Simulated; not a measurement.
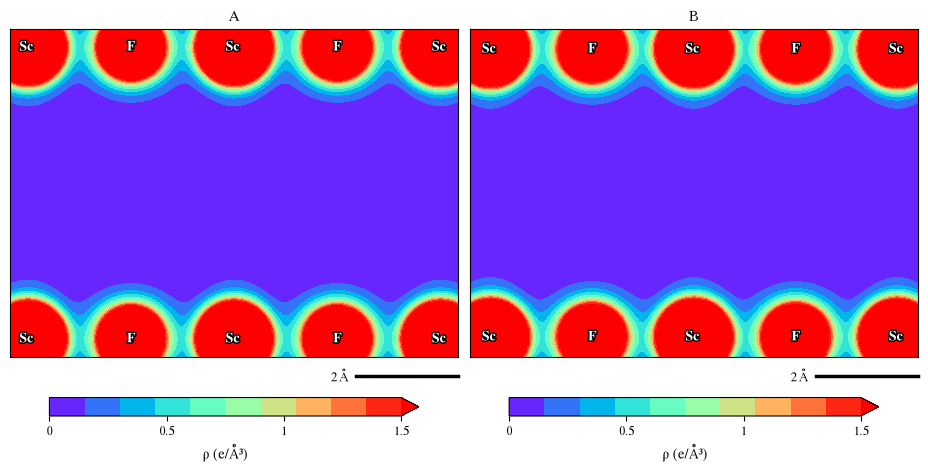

ScF3. The valence pseudo-density of two cells that differ in size, on the (011) plane of each (indices in the axes of the calculation cell), at one length scale and on one colour scale: A has 16.5 Å³ an atom and B 15.8.

These are results of Kohn-Sham DFT of a periodic cell, PBE, built-in PAW, not measurements.

In a PAW calculation such maps are meaningful between the atoms, not at the nuclei.

### What changes from the larger cell to the smaller?

From the larger cell to the smaller, Sc–F goes from 2.02 to 1.99 Å, and the density at its midpoint from 0.53 to 0.57 e/Å³; the pressure goes from 1.7 to 6 GPa; the Kohn–Sham gap goes from 6.3 eV to 6.5 eV.

Run times: of two timed runs behind this (PBE single point; inputs of 4 atoms), the shorter took 2.4 s of wall time and the longer 2.8 s, on one thread of Intel Xeon at 2.3 GHz. The hosts were shared, and the program was a development build.
